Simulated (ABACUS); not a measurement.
# SnSb: 7 runs along one coordinate

System: SnSb (R-3m, 2 atoms in the cell).
Method: Kohn-Sham DFT of a periodic cell, PBE, PseudoDojo NC SR 0.4.1 PBE standard, no spin polarisation (ABACUS 3.10.1).

The 7 runs differ only in the geometry, by an even scaling of the cell at fixed fractional positions. The structure derives from an entry of the Crystallography Open Database.

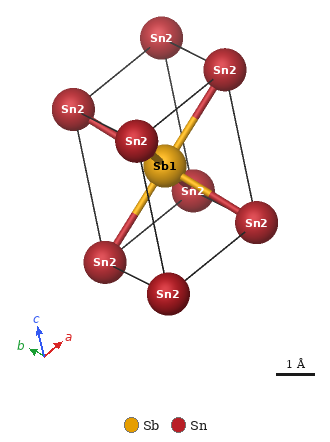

Figure 1. The structure of run 4 (ball-and-stick view of the reduced cell, seen slightly off an axis; atoms are numbered from 1 in the order of the input).

## Input file of run 4
```
INPUT_PARAMETERS
suffix              SnSb
calculation         scf
basis_type          pw
pseudo_dir          ./
symmetry            1
dft_functional      pbe
ecutwfc             81
pseudo_rcut         10
nspin               1
nbands              19
ks_solver           dav
smearing_method     fd
smearing_sigma      0.00367493
scf_thr             1e-08
scf_nmax            100
mixing_type         broyden
mixing_beta         0.7
cal_force           1
cal_stress          1
kpar                4
```

## File STRU of run 4
```
ATOMIC_SPECIES
Sb 121.7600 Sb.upf
Sn 118.7100 Sn.upf

LATTICE_CONSTANT
1.8897261246

LATTICE_VECTORS
2.1534146819 1.2432745463 3.5737473948
-2.1534146819 1.2432745463 3.5737473948
0.0000000000 -2.4865490925 3.5737473948

ATOMIC_POSITIONS
Direct

Sb
0.0
1
0.5000000000 0.5000000000 0.5000000000 1 1 1

Sn
0.0
1
0.0000000000 0.0000000000 0.0000000000 1 1 1
```

## File KPT of run 4
```
K_POINTS
0
Gamma
8 8 8 0 0 0
```

Command:
```bash
OMP_NUM_THREADS=1 mpirun -np 4 abacus > log
```

Lattice vectors (Å) and fractional positions of run 4:
```
   2.153415    1.243275    3.573747
  -2.153415    1.243275    3.573747
   0.000000   -2.486549    3.573747
Sb  0.500000  0.500000  0.500000
Sn  0.000000  0.000000  0.000000
```

Run 3 differs from it as follows:
```diff
-2.1534146819 1.2432745463 3.5737473948
--2.1534146819 1.2432745463 3.5737473948
-0.0000000000 -2.4865490925 3.5737473948
+2.1389617989 1.2349301704 3.5497617903
+-2.1389617989 1.2349301704 3.5497617903
+0.0000000000 -2.4698603407 3.5497617903
```

## Results, with one run withheld

```tsv
run	volume per atom (Å³)	free energy per atom, from the lowest run given (meV)	pressure (GPa)
1	26.982	46.32	6.04
2	27.556	27.46	4.45
3	28.130	?	?
4	28.704	5.25	1.80
5	29.278	0.75	0.69
6	29.852	0.00	−0.30
7	30.426	2.60	−1.18
```

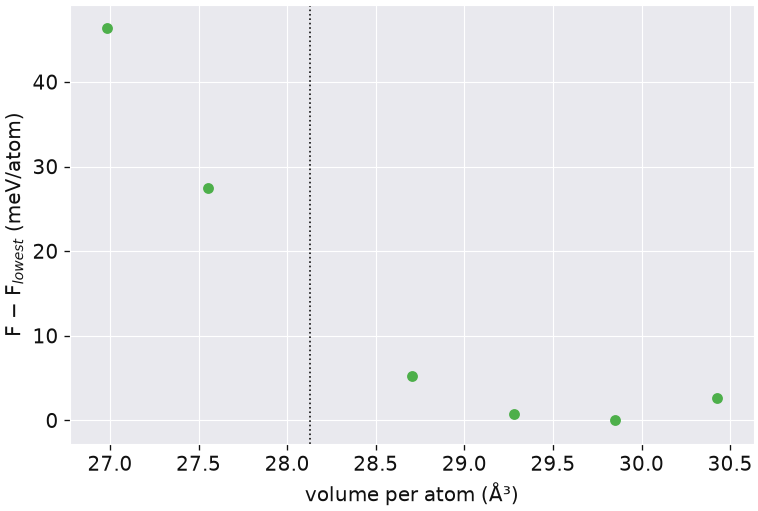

Figure 2. Free energy per atom of the runs given; the dotted line marks run 3.

Estimate the energy of run 3 from the others.

A cubic polynomial in V^(−2/3) (the Birch–Murnaghan form), fitted to the 6 runs given, misses them by at most 0.01 meV per atom. With x = V^(−2/3) − 0.10654 Å⁻², it reads F = 4.6708 + 4335.9 x + 9.8846e+05 x² + 5.1779e+06 x³ (meV per atom). At run 3 it gives 13.97 meV per atom, and the run itself gives 13.97. The slope of the fit gives a pressure −dF/dV of 3.07 GPa there, and the run prints 3.04 GPa. The fit has its minimum at 29.684 Å³ per atom, where V d²F/dV² gives 49.8 GPa. Cell shape and fractional positions are held, so this is the stiffness under even scaling; the relaxed bulk modulus wasn't computed.

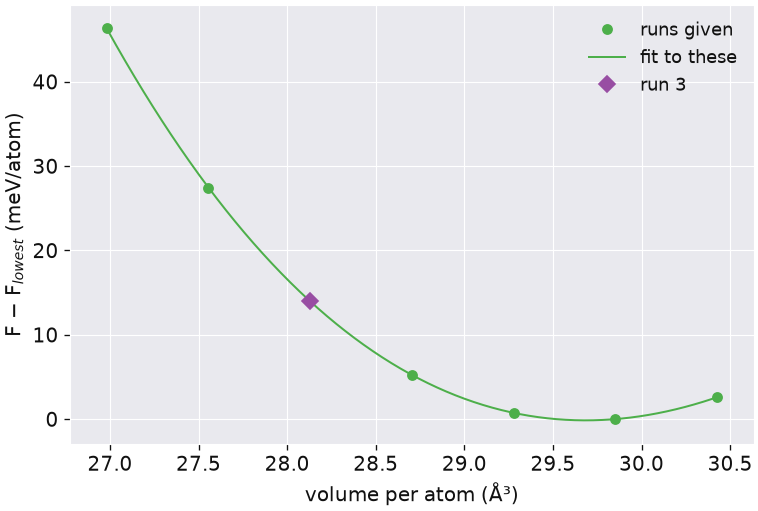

Figure 3. The fit and the withheld run.

## Some lines of the output (run 3)
```
[...]
                          Volume (Bohr^3) = 379.658
                             Volume (A^3) = 56.2594
 E_Fermi        0.7885464280         10.7287245589
 E_Fermi        0.7899777934         10.7481992838
 E_Fermi        0.7895298044         10.7421040812
 E_Fermi        0.7900127582         10.7486750036
 E_Fermi        0.7900385723         10.7490262232
 E_KS(sigma->0) -339.5221567984      -4619.4359297077
 E_Fermi        0.7900702220         10.7494568389
 final etot is -4619.4385922 eV
 EFERMI = 10.749456839 eV
 TOTAL-PRESSURE: 30.421155 KBAR
 !FINAL_ETOT_IS -4619.4385921843540928 eV
```

Wall-clock times with 2 atoms in the input: PBE equation of state (6 runs), 14 to 17 s each on 4 MPI ranks of Intel Xeon 6975P-C (Granite Rapids); PBE single point, 22 s on 4 MPI ranks of Intel Xeon Platinum 8488C (Sapphire Rapids). The times give a sense of scale, and aren't a controlled comparison. The hosts were shared with other jobs, which can slow a run.
